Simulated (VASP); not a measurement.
**Electronic-structure run, with input and output: TiSi₂ (part 2 of 2)**

TiSi₂ (Fddd, 6 atoms in the cell); Kohn-Sham DFT of a periodic cell, PBE, VASP PAW PBE potentials, minimal, no spin polarisation (VASP 6.6.1); cutoff 500 eV, 7×7×7 k-mesh, fermi-dirac of 0.05 eV. The structure derives from a Materials Project entry.

Geometry of the input (Å; fractional positions):
```
0.0000  4.1175  4.2629
2.3895  0.0000  4.2629
2.3895  4.1175  0.0000
Ti 0.7500  0.7500  0.7500
Ti 0.5000  0.5000  0.5000
Si 0.4126  0.0874  0.4126
Si 0.0874  0.4126  0.0874
Si 0.1626  0.8374  0.1626
Si 0.8374  0.1626  0.8374
```

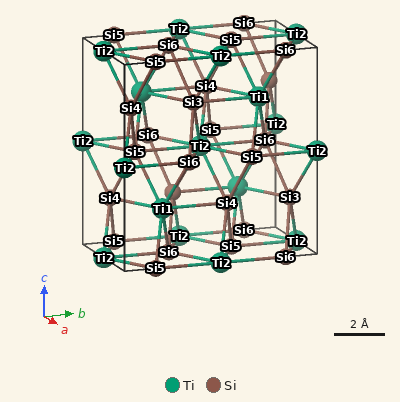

The structure (ball-and-stick view of the cell 4 times as large as that of the calculation, set on its symmetry axes, seen slightly off an axis; atoms are numbered from 1 in the order of the input).

Parts of OUTCAR, continued:
```
   k-points           NKPTS =     64   k-points in BZ     NKDIM =     64   number of bands    NBANDS=     21
   number of dos      NEDOS =    301   number of ions     NIONS =      6
   total plane-waves  NPLWV =  62208
   dimension x,y,z NGX =    48 NGY =   36 NGZ =   36
   dimension x,y,z NGXF=    96 NGYF=   72 NGZF=   72
   ions per type =               2   4
   NGX,Y,Z   is equivalent  to a cutoff of  13.46, 12.25, 12.57 a.u.
   NGXF,Y,Z  is equivalent  to a cutoff of  26.93, 24.49, 25.14 a.u.
 SYSTEM =  TiSi2
   PREC   = accura    normal or accurate (medium, high low for compatibility)
   ISTART =      0    job   : 0-new  1-cont  2-samecut
   ICHARG =      2    charge: 1-file 2-atom 10-const
   ISPIN  =      1    spin polarized calculation?
   LNONCOLLINEAR =      F non collinear calculations
   LSORBIT =      F    spin-orbit coupling
   LASPH  =      T    aspherical Exc in radial PAW
   ENCUT  =  500.0 eV  36.75 Ry    6.06 a.u.  10.81  8.91  8.68*2*pi/ulx,y,z
   NELM   =    100;   NELMIN=  2; NELMDL= -5     # of ELM steps
   EDIFF  = 0.1E-06   stopping-criterion for ELM
   LREAL  =      F    real-space projection
   EDIFFG = 0.1E-05   stopping-criterion for IOM
   NSW    =      0    number of steps for IOM
   IBRION =     -1    ionic relax: 0-MD 1-quasi-New 2-CG
   NFREE  =      0    steps in history (QN), initial steepest desc. (CG)
   ISIF   =      2    stress and relaxation
   ISYM   =      2    0-nonsym 1-usesym 2-fastsym
   POTIM  = 0.5000    time-step for ionic-motion
   TEBEG  =    0.0;   TEEND  =   0.0 temperature during run
   PSTRESS=    0.0 pullay stress
   NELECT =      24.0000    total number of electrons
   NUPDOWN=      -1.0000    fix difference up-down
   EMIN   =  10.00;   EMAX   =-10.00  energy-range for DOS
   EFERMI =   0.00;   METHOD = LEGACY
   ISMEAR =    -1;   SIGMA  =   0.05  broadening in eV -4-tet -1-fermi 0-gaus
   EFERMI_NEDOS =   21; number of points for ismear=-14 and -15
   IALGO  =     68    algorithm
   IMIX   =      4    mixing-type and parameters
     AMIX     =   0.40;   BMIX     =  1.00
     AMIX_MAG =   1.60;   BMIX_MAG =  1.00
  volume/ion in A,a.u.               =      13.98        94.35
  Fermi-wavevector in a.u.,A,eV,Ry     =   1.078745  2.038532 15.832972  1.163691
  Thomas-Fermi vector in A             =   2.214692
   LORBIT       =      0    0 simple, 1 ext, 2 COOP (PROOUT), +10 PAW based schemes
   GGA     = PE    functional components
   LHFCALC =     F    Hartree Fock is set to
   AEXX    =    0.0000 exact exchange contribution
   IVDW    =     0    specifies the selected vdW correction
   LEPSILON=     F    determine dielectric tensor
   LRPA    =     F    only Hartree local field effects (RPA)
 non-spin polarized calculation
 RMM-DIIS sequential band-by-band and
  energy-cutoff  :      500.00
  volume of cell :       83.88
 maximum number of plane-waves:      2148
 NGX is ok and might be reduce to    48
   NGX = 21   NGY = 17   NGZ = 17

 number of electron      24.0000000 magnetization

 Free energy of the ion-electron system (eV)
  ---------------------------------------------------
  ext. energy  EPLUGINS =         0.00000000
  ---------------------------------------------------
  free energy    TOTEN  =       -40.52211657 eV

  energy without entropy =      -40.50175994  energy(sigma->0) =      -40.51193826

 E-fermi :   7.9731     XC(G=0): -11.5559     alpha+bet :-15.9669

 val. band max:        7.9710284621   @ k =  -0.1429   0.1429   0.1429
 cond. band min:       7.9823668432   @ k =  -0.2857   0.1429  -0.0000
 fundamental gap:      0.0113383811
 Fermi energy:         7.9730750816

 k-point     1 :       0.0000    0.0000    0.0000
  band No.  band energies     occupation
      1      -4.6151      2.00000
      2       1.2873      2.00000
      3       2.2443      2.00000
      4       2.5848      2.00000
      5       2.9453      2.00000
      6       4.2294      2.00000
      7       4.2628      2.00000
      8       5.4874      2.00000
      9       5.7180      2.00000
     10       5.9151      2.00000
     11       6.2082      2.00000
     12       6.6388      2.00000
     13       7.0476      2.00000
     14      10.0116      0.00000
     15      11.0764      0.00000
     16      11.3121      0.00000
     17      11.3866      0.00000
     18      11.4287      0.00000
     19      11.6844      0.00000
     20      11.6997      0.00000
     21      12.5349      0.00000

 k-point     2 :       0.1429    0.0000    0.0000
  band No.  band energies     occupation
      1      -4.4055      2.00000
      2       1.0064      2.00000
      3       1.4055      2.00000
      4       2.4726      2.00000
      5       3.3108      2.00000
      6       4.1662      2.00000
      7       4.6761      2.00000
      8       5.2408      2.00000
      9       5.8449      2.00000
     10       5.9316      2.00000
     11       6.7127      2.00000
     12       6.8045      2.00000
     13       7.0355      2.00000
     14       9.8121      0.00000
     15      10.9086      0.00000
     16      10.9682      0.00000
     17      11.1488      0.00000
     18      11.2952      0.00000
     19      11.4959      0.00000
     20      11.8186      0.00000
     21      12.4319      0.00000

 k-point     3 :       0.2857    0.0000    0.0000
  band No.  band energies     occupation
      1      -3.8016      2.00000
      2       0.0752      2.00000
      3       0.5778      2.00000
      4       2.3428      2.00000
      5       3.1241      2.00000
      6       3.8706      2.00000
      7       4.9331      2.00000
      8       5.4342      2.00000
      9       6.2373      2.00000
     10       6.6534      2.00000
     11       6.9056      2.00000
     12       7.2400      2.00000
     13       7.8211      1.90873
     14       9.3060      0.00000
     15      10.4904      0.00000
     16      10.5597      0.00000
     17      10.7765      0.00000
     18      10.8032      0.00000
     19      11.7126      0.00000
     20      12.0389      0.00000
     21      12.3786      0.00000

 k-point     4 :       0.4286    0.0000    0.0000
  band No.  band energies     occupation
      1      -2.9419      2.00000
      2      -1.1775      2.00000
      3       0.2842      2.00000
      4       2.2230      2.00000
      5       2.9707      2.00000
      6       3.4587      2.00000
      7       5.1985      2.00000
      8       5.7364      2.00000
      9       5.9856      2.00000
     10       6.8904      2.00000
     11       7.8346      1.88195
     12       7.9967      0.76802
     13       8.7615      0.00000
     14       9.1961      0.00000
     15       9.8199      0.00000
     16      10.2989      0.00000
     17      10.6070      0.00000
     18      10.6477      0.00000
     19      11.5176      0.00000
     20      12.2163      0.00000
     21      12.7100      0.00000

 k-point     5 :       0.1429    0.1429    0.0000
  band No.  band energies     occupation
      1      -4.4505      2.00000
      2       0.3767      2.00000
      3       2.3118      2.00000
      4       2.6019      2.00000
      5       3.8644      2.00000
      6       4.0877      2.00000
      7       4.1323      2.00000
      8       5.1638      2.00000
      9       6.0791      2.00000
     10       6.0884      2.00000
     11       6.2610      2.00000
     12       6.6817      2.00000
     13       6.9697      2.00000
     14       9.6912      0.00000
     15      11.1169      0.00000
     16      11.2497      0.00000
     17      11.2686      0.00000
     18      11.3966      0.00000
     19      11.5825      0.00000
     20      12.2068      0.00000
     21      12.5509      0.00000

 [... the levels of 18 k-points are left out ...]

 k-point    24 :       0.2857    0.1429    0.1429
  band No.  band energies     occupation
      1      -4.2794      2.00000
      2       0.4461      2.00000
      3       0.9292      2.00000
      4       3.2004      2.00000
      5       3.6769      2.00000
      6       4.4628      2.00000
      7       4.5923      2.00000
      8       5.0938      2.00000
      9       5.9947      2.00000
     10       6.2334      2.00000
     11       6.4464      2.00000
     12       6.5716      2.00000
     13       6.9955      2.00000
     14       9.5652      0.00000
     15      10.9576      0.00000
     16      11.0606      0.00000
     17      11.2360      0.00000
     18      11.2413      0.00000
     19      11.4737      0.00000
     20      11.9686      0.00000
     21      12.1486      0.00000

 [... further k-points ...]

------------------------ aborting loop because EDIFF is reached ----------------------------------------

  FORCE on cell =-STRESS in cart. coord.  units (eV):
  Direction    XX          YY          ZZ          XY          YZ          ZX
  --------------------------------------------------------------------------------------
  -------------------------------------------------------------------------------------
  Total        1.1106115      0.2833585      1.5734015      0.0000000      0.0000000      0.0000000
  in kB       21.2125706      5.4121187     30.0518145      0.0000000      0.0000000      0.0000000
  external PRESSURE =      18.8921679 kB  Pullay stress =       0.0000000 kB

 VOLUME and BASIS-vectors are now :
 -----------------------------------------------------------------------------
  energy-cutoff  :      500.00
  volume of cell :       83.88
      direct lattice vectors                 reciprocal lattice vectors
     0.000000000  4.117516306  4.262897835    -0.209247750  0.121432427  0.117291106
     2.389511954  0.000000000  4.262897835     0.209247750 -0.121432427  0.117291106
     2.389511954  4.117516306  0.000000000     0.209247750  0.121432427 -0.117291106

 POSITION                                       TOTAL-FORCE (eV/Angst)
 -----------------------------------------------------------------------------------
      3.58427      6.17627      6.39435         0.000000     -0.000000      0.000000
      2.38951      4.11752      4.26290        -0.000000     -0.000000      0.000000
      1.19476      3.39749      2.13145         0.000000      0.022095      0.000000
      1.19476      0.72003      2.13145         0.000000     -0.022095      0.000000
      2.38951      1.33873      4.26290        -0.000000      0.022095     -0.000000
      2.38951      6.89630      4.26290        -0.000000     -0.022095     -0.000000
 -----------------------------------------------------------------------------------
    total drift:                                0.000000     -0.000000      0.000000

  FREE ENERGIE OF THE ION-ELECTRON SYSTEM (eV)
  ---------------------------------------------------
  free  energy   TOTEN  =       -40.5221165749 eV

  energy  without entropy=      -40.5017599448  energy(sigma->0) =      -40.51193826
```

CONTCAR:
```
TiSi2
   1.00000000000000
     0.0000000000000000    4.1175163062999998    4.2628978353999996
     2.3895119538000000    0.0000000000000000    4.2628978353999996
     2.3895119538000000    4.1175163062999998    0.0000000000000000
  Ti              Si
     2     4
Direct
     0.7500000000000000    0.7500000000000000    0.7500000000000000
     0.5000000000000000    0.5000000000000000    0.5000000000000000
     0.4125656100000015    0.0874343899999985    0.4125656100000015
     0.0874343899999985    0.4125656100000015    0.0874343899999985
     0.1625656100000015    0.8374343899999985    0.1625656100000015
     0.8374343899999985    0.1625656100000015    0.8374343899999985

  0.00000000E+00  0.00000000E+00  0.00000000E+00
  0.00000000E+00  0.00000000E+00  0.00000000E+00
  0.00000000E+00  0.00000000E+00  0.00000000E+00
  0.00000000E+00  0.00000000E+00  0.00000000E+00
  0.00000000E+00  0.00000000E+00  0.00000000E+00
  0.00000000E+00  0.00000000E+00  0.00000000E+00
```

The PBE band structure behind this (6 atoms in its input) needed 4.2 min on one MPI rank of Intel Xeon Platinum 8375C (Ice Lake). Command: `mpirun -np 1 vasp_std > vasp.out`. The host was shared with other jobs, which can slow a run.
